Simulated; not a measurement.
## Single-point calculation of Si

- system: Si (slab, 6 atoms in the cell)
- method: DFT PBE, scalar-relativistic, plane waves, PAW, no spin polarisation

The structure derives from an entry of the Crystallography Open Database. It belongs to a series of runs on one base structure; here: the substrate alone at its places in the stack. Figures and captions count atoms from 1; the log counts them from 0 in places.

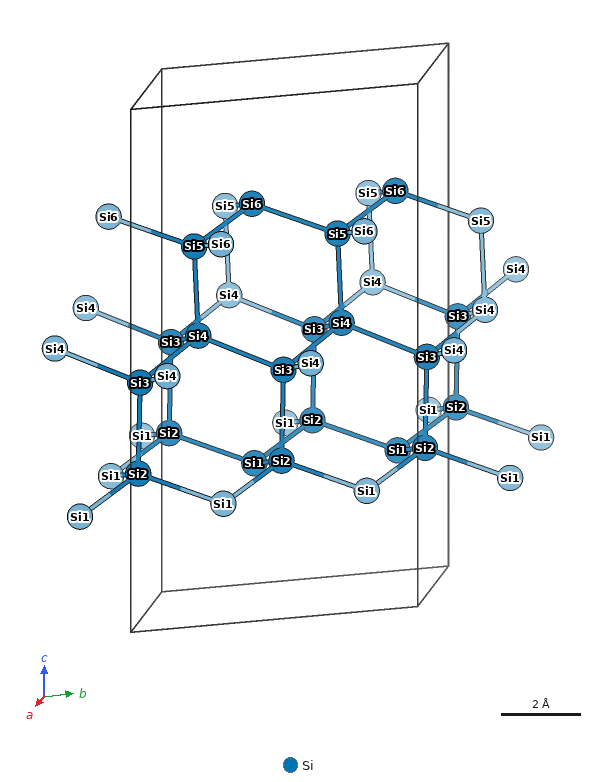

**Figure 1.** The structure (ball-and-stick view of the 1 × 2 repeat of the cell, with the vacuum cut short, seen slightly off an axis; neighbours outside the cell are drawn fainter; atoms are numbered from 1 in the order of the input). Near neighbours in the crystal (not all of them lie inside the picture): Si has 3 Si at 2.32 to 2.34 Å; Si has 4 Si at 2.32 to 2.42 Å.

Input file
```yaml
crystal:
  lattice:
    - [3.8677060743, 0.0, 0.0]
    - [-1.9338530371, 3.3495317147, 0.0]
    - [0.0, 0.0, 28.2543083198]
  atoms:
    - { symbol: Si, position: [0.2914136347, 0.7085863653, 0.242126833] }
    - { symbol: Si, position: [-0.0423770835, 0.0423770835, 0.2659006649] }
    - { symbol: Si, position: [-0.0533651275, 0.0533651275, 0.3511596082] }
    - { symbol: Si, position: [0.6130875079, 0.3869124921, 0.3786917264] }
    - { symbol: Si, position: [0.6367070034, 0.3632929966, 0.4640088384] }
    - { symbol: Si, position: [0.3048854531, 0.6951145469, 0.4875898862] }
basis:
  ecutwfc: 420
kpoints:
  mp_grid: { grid: [9, 9, 1] }
hamiltonian:
  xc: pbe
scf:
  occupations: { method: gaussian, width: 0.05 }
output:
  forces: true
  stress: true
  eigenvalues: true
  write_density: true
  write_potential: true
  elf: true
  volumetric_format: npy
efield:
  axis: 3
  dipole_correction: true
  ramp_width: 0.04
```

Run on 4 threads of Arm Neoverse V2, 24 GiB of memory available, shared host.

Launched with:
```bash
dft run input.yaml --threads 4 --pin off --max-ram 10240MiB --backend cpu --events-out ev --progress --plain --runs-dir out
```

The program's output
```
Engine: dft, aarch64-unknown-linux-gnu
Pseudopotentials: kind: paw
Pseudopotential: Si, paw, valence charge 4, recommended cutoff 420 eV (normal), Si.paw
Functional definition: PBE
  parameter kappa = 0.804
  parameter beta = 0.06672455060314922
  exchange = pbe_x(kappa = kappa, mu = beta*pi^2/3)
  correlation = pbe_c(beta = beta)
Crystal: 6 atoms, lattice volume = 366.035 Å³
Basis set: ecut = 420 eV, 7235 PW (Γ), exchange–correlation on 54×54×384 points (8 copies of the dense FFT grid, shifted against one another)
Bands: 18, of which v1, the nominal top of the filled ones, is band 12 counted from 1 (11 counted from 0)
Symmetry: 2 space group operations
Space group: Cm (ITA 8), of the structure as read, at distance tolerance 7.2e-5 Å
k-points: 25 of 81 (time reversal used)
Non-local potential: Si, projectors of the file, l = 0: 2, l = 1: 2, l = 2: 2
PAW form: soft (Blöchl's): semilocal exchange-correlation on the pseudo side does not see the compensation charge
PAW one-centre angular grid: Si, 110 points (default); XC on 64 Gauss nodes
Initial density: superposition of atomic densities (neutral atoms: chi_scale 0, normalization atom), corrected by the library's trained network
Initial wavefunctions: pseudopotential atomic-orbital guess
Functional: x = pbe(κ = 0.804, μ = 0.2195149727645171), c = pbe(β = 0.06672455060314922)
SCF iter   1: F=—  HF=-3812.469270 eV  |F-HF|=—  |Δ(HF+E_count)|=         —  Δρ=1.75e-3  dr2=2.12e-2  ethr=1.77e-3  p=0.001 e·Å  D=6.38e-4 V/Å  ΔV_dip=-0.02 eV  dr2_dipole=3.20e-4  V_vac-E_F(+/−)=4.78/4.79 eV  ⟨swp⟩=10.3  Hψ=3687  notcnv=0  defer=6
efield: sawtooth ramp at fractional position 0.8449 (placed from the atoms, in the widest stretch of the axis that holds none; the zero of the levels goes with the place), width 0.0400; the density the first Hamiltonian is built on has a dipole p = 0.001 e·Å; the dipole correction subtracts the counter field D = 6.38e-4 V/Å, which shifts the + side's vacuum level by -0.02 eV against the − side's; the planar-averaged density in the ramp window peaks in size at 7.7e-7 e/Å³
preconditioner: auto → LDOS  [metal: Δε(μ)=0.018 eV  Ē_g=7.372 eV  σ=0.050 eV  W_gap=0.19  n_scr=14 (ndim 8)  ℏωp=9.5 eV  f_vac=0.595  D(μ)=6.49/eV (n_scr^D=16)  β→1.0]
SCF iter   2: F=—  HF=-3812.465517 eV  |F-HF|=—  |Δ(HF+E_count)|=   3.75e-3  Δρ=8.06e-4  dr2=5.96e-3  ethr=8.83e-5  p=0.001 e·Å  D=4.20e-4 V/Å  ΔV_dip=-0.01 eV  dr2_dipole=3.56e-6  V_vac-E_F(+/−)=4.82/4.83 eV  ⟨swp⟩=2.4  Hψ=1050  notcnv=0  defer=31
SCF iter   3: F=—  HF=-3812.465123 eV  |F-HF|=—  |Δ(HF+E_count)|=   3.93e-4  Δρ=2.19e-4  dr2=1.31e-3  ethr=2.48e-5  p=0.001 e·Å  D=4.06e-4 V/Å  ΔV_dip=-0.01 eV  dr2_dipole=2.51e-7  V_vac-E_F(+/−)=4.81/4.82 eV  ⟨swp⟩=2.5  Hψ=760  notcnv=0  defer=31
SCF iter   4: F=—  HF=-3812.465100 eV  |F-HF|=—  |Δ(HF+E_count)|=   2.32e-5  Δρ=1.16e-4  dr2=4.96e-4  ethr=5.44e-6  p=0.001 e·Å  D=3.80e-4 V/Å  ΔV_dip=-0.01 eV  dr2_dipole=6.72e-9  V_vac-E_F(+/−)=4.80/4.81 eV  ⟨swp⟩=1.6  Hψ=507  notcnv=0  defer=31
SCF iter   5: F=—  HF=-3812.465044 eV  |F-HF|=—  |Δ(HF+E_count)|=   5.64e-5  Δρ=4.31e-5  dr2=2.48e-5  ethr=2.07e-6  p=0.001 e·Å  D=3.70e-4 V/Å  ΔV_dip=-0.01 eV  dr2_dipole=2.27e-7  V_vac-E_F(+/−)=4.79/4.80 eV  ⟨swp⟩=2.2  Hψ=495  notcnv=0  defer=31
SCF iter   6: F=—  HF=-3812.465116 eV  |F-HF|=—  |Δ(HF+E_count)|=   7.17e-5  Δρ=1.59e-5  dr2=1.98e-6  ethr=1.03e-7  p=0.001 e·Å  D=3.77e-4 V/Å  ΔV_dip=-0.01 eV  dr2_dipole=5.30e-9  V_vac-E_F(+/−)=4.79/4.80 eV  ⟨swp⟩=2.6  Hψ=720  notcnv=0  defer=31
SCF iter   7: F=—  HF=-3812.465116 eV  |F-HF|=—  |Δ(HF+E_count)|=   2.18e-7  Δρ=4.50e-6  dr2=1.97e-7  ethr=8.24e-9  p=0.001 e·Å  D=3.80e-4 V/Å  ΔV_dip=-0.01 eV  dr2_dipole=8.00e-9  V_vac-E_F(+/−)=4.79/4.80 eV  ⟨swp⟩=2.4  Hψ=730  notcnv=0  defer=31
SCF iter   8: F=-3812.465116 eV  HF=-3812.465116 eV  |F-HF|=1.81e-8  |Δ(HF+E_count)|=   5.16e-8  Δρ=1.40e-6  dr2=2.98e-8  ethr=4.17e-10  p=0.001 e·Å  D=3.81e-4 V/Å  ΔV_dip=-0.01 eV  dr2_dipole=6.69e-9  V_vac-E_F(+/−)=4.79/4.80 eV  ⟨swp⟩=19.5  Hψ=4240  notcnv=0
SCF 1 converged in 8 iterations: F = -3812.465116 eV  dr2 = 2.98e-8
  greatest PAW one-centre occupation: 0.658 electrons in one spin orbital (limit 2), on the Si atom at site 0 (counted from 0), in its partial waves of l = 0
```

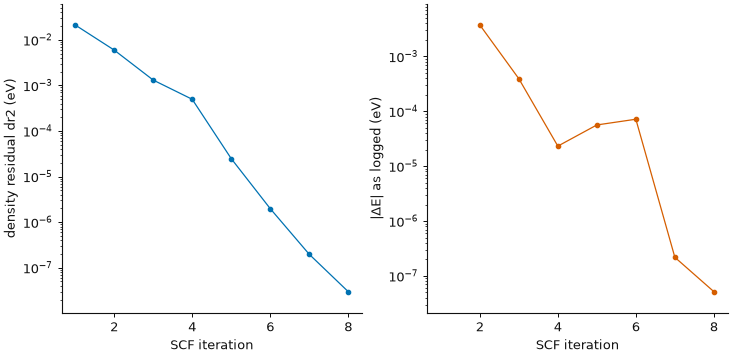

**Figure 2.** Convergence of the self-consistent field: density residual dr2 and size of the energy change against the SCF iteration. The residual falls at every step.

```
WARN: The output density's exchange-correlation potential varies sharply where the density is thin. Do not read a vacuum level from v_tot or v_xc, or from such a field of the output density. On a cell that repeats whose density bears no net charge and no dipole along the vacuum's axis use v_es (v_loc + v_h of the components); under efield.dipole_correction with no amplitude use v_es + v_field, which holds any external_charges[].barrier, or the levels of the report's work_function block, which leave it out; under a non-zero efield.amplitude the vacuum is tilted and has no level; on a cell that repeats and bears such a dipole with no correction it is tilted too, and efield.dipole_correction with no amplitude gives each side of its ramp a level where efield: is served; in a cell that repeats whose density bears a net charge (total_charge, or a fill off its count) it is curved and has none; of a slab under crystal.periodic whose density bears no net charge use v_es, which has a level on each side, short of where the two are joined; of another it falls or rises all the way out and has none; of a slab beside external_charges read slab_vacuum_level instead, which it has where they leave it neutral. The grid or the basis barely resolves most such structure, and the values can differ between equally converged runs; as a rule a tighter scf.convergence.dr2_threshold does not remove it. Where the density itself ripples (under the LDA too) a higher basis.ecutwfc lessens it. The files hold the spikes' plane waves up to the density's cutoff. Files: v_tot_of_output_density and the like, and their columns of v_z.tsv (output.write_potential); v_xc_of_output_density and the like, and their columns of v_comp_z.tsv (output.write_potential_components). Measured: with its Gaussian average of σ = 0.25 Å subtracted twice, the exchange-correlation potential is over 0.1 eV at 2 of the grid points where the equally averaged density (valence and model cores) is under 1e-3 e/Å³, and 0.123 eV at the most among them, at an averaged density of 1.7e-9 e/Å³. See output.write_potential in the manual, Limitations
SCF converged after 8 iterations
Free energy (F): -3812.465116 eV
Harris-Foulkes:  -3812.465116 eV  (|F-HF|=1.81e-8)
Internal energy: -3812.456940 eV  (E = F + TS)
E sigma→0 (E₀):  -3812.461028 eV
Entropy (-TS):   -0.008176 eV (-1.363 meV/atom)
Fermi energy:    -1.151864 eV
Dipole field:    D = 0.000463 V/Å  (p = 0.000936 e·Å, saw-weighted, corrected)
Work function:   Φ+ = 4.7850 eV   Φ− = 4.7981 eV
Levels:          The Fermi level and band energies are counted from a zero that moves with the ramp; work functions are not
--- Per-component energies (eV) ---
  E_band       = -144.822555
  E_kinetic    = 236.979821
  E_local      = -8816.894666  (includes V_loc(G=0)·N_el)
  E_nonlocal   = 155.946037
  E_hartree    = 4284.803536
  E_xc         = -328.246987
  E_vxc        = -276.406937  (∫ρ·V_xc dr)
  E_paw        = -3075.861234  (= ΣΔE_a)
  E_vpaw       = -14.057131  (= ΣTr[D̂ρ^β])
  E_aug_tail   = 0.000038  (compensation charges beyond the density's cutoff)
  E_efield     = 0.000000  (sawtooth field / dipole correction)
  E_vefield    = -0.000017  (∫n·V_field dr)
  E_ewald      = 3730.816514
  E_smearing   = -0.008176  (= −TS)
  E_closure    = -0.000000  (closes the sum)
  Σ components = -3812.465116   (vs F -3812.465116, Δ=0.00e0)
--- Forces (eV/Å), atoms counted from 1 ---
  atom   1  Si    -0.02682286     0.01548618    -0.06573868
  atom   2  Si     0.01734477    -0.01001401    -0.06283668
  atom   3  Si     0.00344910    -0.00199134     0.16090502
  atom   4  Si     0.03633774    -0.02097960    -0.13204277
  atom   5  Si     0.07732069    -0.04464112     0.01435713
  atom   6  Si    -0.10762160     0.06213536     0.08532577
  max |Σ_I F_I| component: 3.02e-5 eV/Å
--- Stress (GPa, compression-positive) ---
       -0.013571      -0.027120      -0.043427
       -0.027120      -0.044887       0.025072
       -0.043427       0.025072       0.273931
  P = ⅓ Tr σ = 0.0718 GPa (0.718 kbar)
--- Band table (eV; the first three rows and the last of 25) ---
  k-point 0: bands = ["-12.8058", "-12.1298", "-11.1732", "-6.9387", "-4.7006", "-2.3501", "-2.3113", "-2.0320", "-2.0072", "-1.7392", "-1.5230", "-1.5051", "-0.1857", "0.3794", "1.1385", "1.4053", "1.7301", "1.8085"]
  k-point 1: bands = ["-12.6646", "-11.9891", "-11.0317", "-6.8803", "-4.6926", "-3.3483", "-2.9728", "-2.6337", "-2.5364", "-2.2705", "-1.6939", "-1.5453", "-0.1921", "1.0039", "1.4408", "1.5144", "2.1331", "2.2463"]
  k-point 2: bands = ["-12.2478", "-11.5750", "-10.6151", "-6.8737", "-5.3374", "-4.6082", "-4.3336", "-3.6628", "-3.1725", "-2.7554", "-2.1154", "-1.3363", "-0.6592", "0.5878", "1.0846", "1.4226", "2.5581", "2.8602"]
  k-point 24: bands = ["-10.7942", "-10.2458", "-9.3965", "-8.2659", "-7.9135", "-7.3057", "-4.4236", "-3.8499", "-3.6869", "-3.3931", "-2.7154", "-1.7678", "-0.9686", "-0.2409", "0.3205", "1.0061", "1.2657", "2.5749"]
```

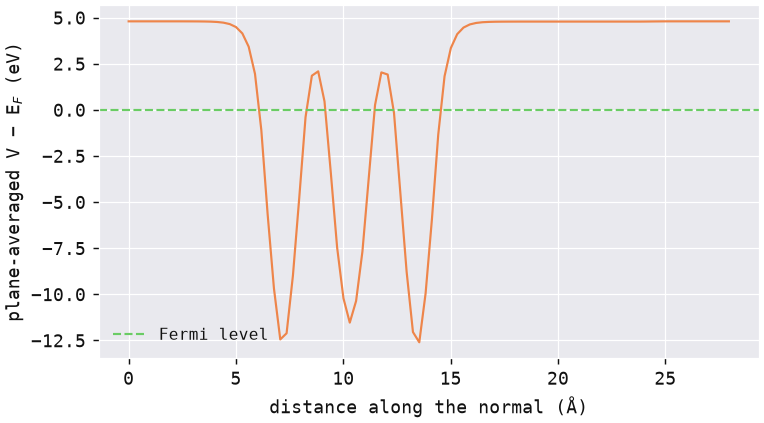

**Figure 3.** Plane average of the electrostatic potential energy of an electron across the cell, from the Fermi level. The vacuum level lies 4.79 eV above the Fermi level.

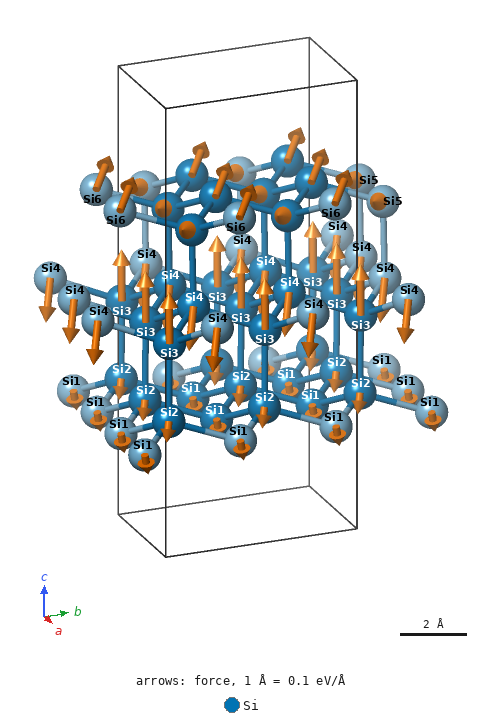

**Figure 4.** Forces on the atoms as orange arrows (ball-and-stick view of the 2 × 2 repeat of the cell, with the vacuum cut short, seen slightly off an axis; neighbours outside the cell are drawn fainter; atoms are numbered from 1 in the order of the input). The largest act on Si3 (0.16 eV/Å); Si6 (0.15 eV/Å); Si4 (0.14 eV/Å); Si5 (0.09 eV/Å), among others. The geometry is not a stationary point of this energy.

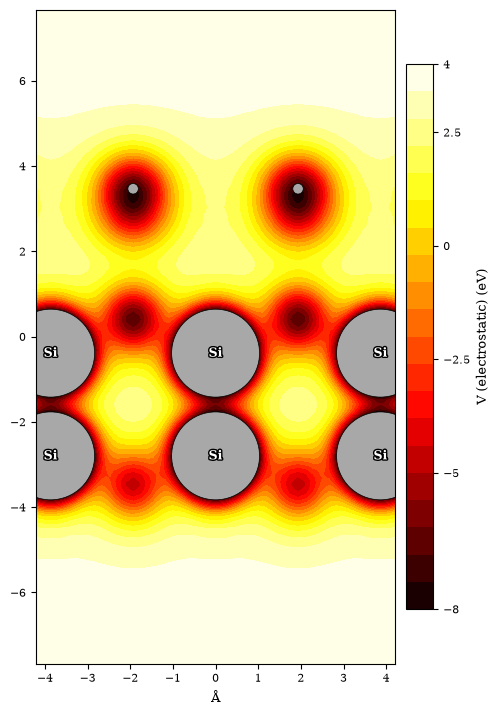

**Figure 5.** Electrostatic potential energy of an electron on the (11̄0) plane of the calculation cell, a cut from vacuum to vacuum. Grey discs, where drawn, cover atomic cores. The section cuts through Si sites. The fields are those of the smooth PAW valence density.

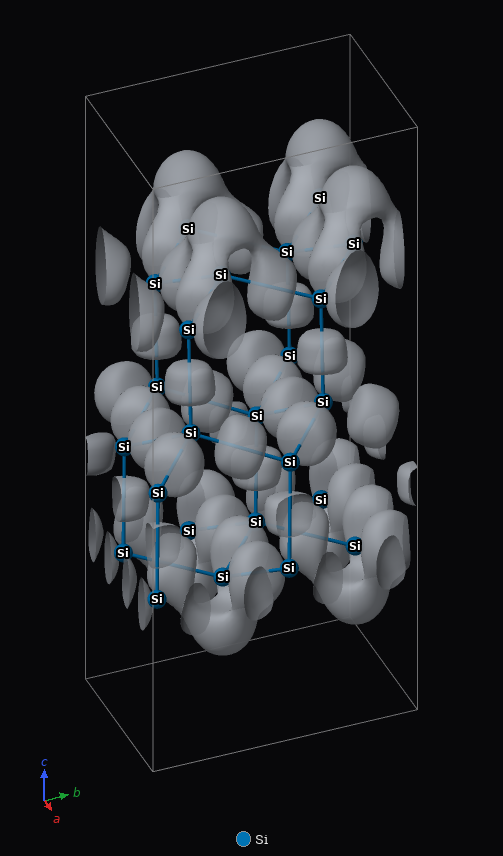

**Figure 6.** Isosurface of the ELF at 0.8 (grey), seen slightly off an axis. Core shells and regions of very low density are left out. Sticks mark near contacts. Counts are for one cell; the picture repeats the cell along the surface.  Values along the shortest contacts: Si–Si (2.32 Å): the ELF peaks at about 0.95 between the atoms (localised, shared-pair bonding). Si–Si (2.36 Å): the ELF peaks at about 0.95 between the atoms (a covalent bond).

Results in brief

| quantity | value |
| --- | --- |
| outcome | converged |
| electrons treated | 24 |
| free energy | −3812.4651 eV |
| work function, top face | 4.79 eV |
| work function, bottom face | 4.80 eV |
| Fermi energy | −1.152 eV |
| gap on the k-point mesh | none (metallic) |
| work function (upper face) | 4.79 eV |
| largest force (length of the vector) | 0.161 eV/Å |
| wall time | 4.7 s (CPU time 18 s) |
| peak memory | 0.65 GiB |

Notes

Warnings of the run: the exchange-correlation potential is rough where the density is thin.
